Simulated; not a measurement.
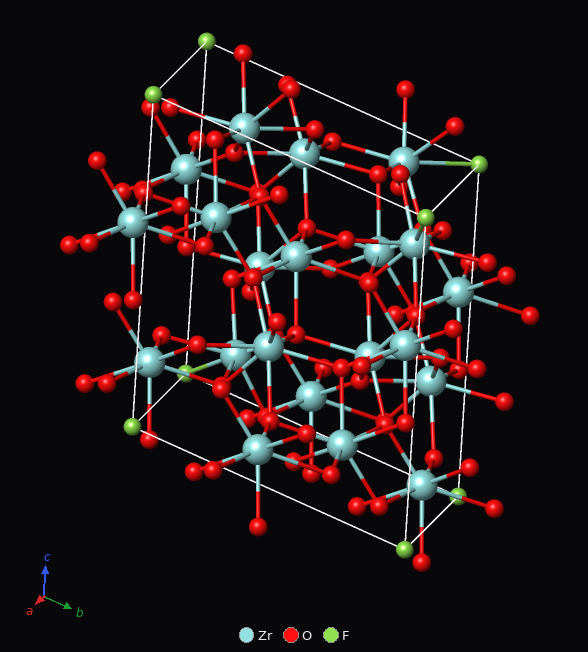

The image is a ball-and-stick drawing of a crystal, viewed slightly off an axis. Lines trace the edges of the cell (the run's own, in a reduced setting). Some atoms of the next cells are drawn as well. Cell: a = 8.554 Å, b = 8.554 Å, c = 9.520 Å, α = 108.05°, β = 110.78°, γ = 105.09°.

Give a description of the structure.

It has the composition Zr16O31F. The space group is P1: only translations remain. One cell contains 16 Zr, 31 O, 1 F, 48 atoms in all. F is surrounded by three Zr at about 2.2 to 2.3 Å. Some metal-metal contacts may not be counted. The bonds build a three-dimensional framework.

It goes back to a structure as deposited in the Crystallography Open Database, repeated into a supercell with a point defect put in. The atoms were relaxed in a fixed cell with DFT, PBE, plane-wave PAW, scalar-relativistic.

At this level of theory the cell isn't at rest (compressed, at 6 GPa), so its distances can differ from those at equilibrium, the more so the softer the solid.

Time and hardware: a run of the calculation behind this (48 atoms in its input) took 8.8 min on 4 threads of AMD EPYC 7R43 (Zen 3), with a peak memory of 4 GiB. The host was shared, and the program was a development build.
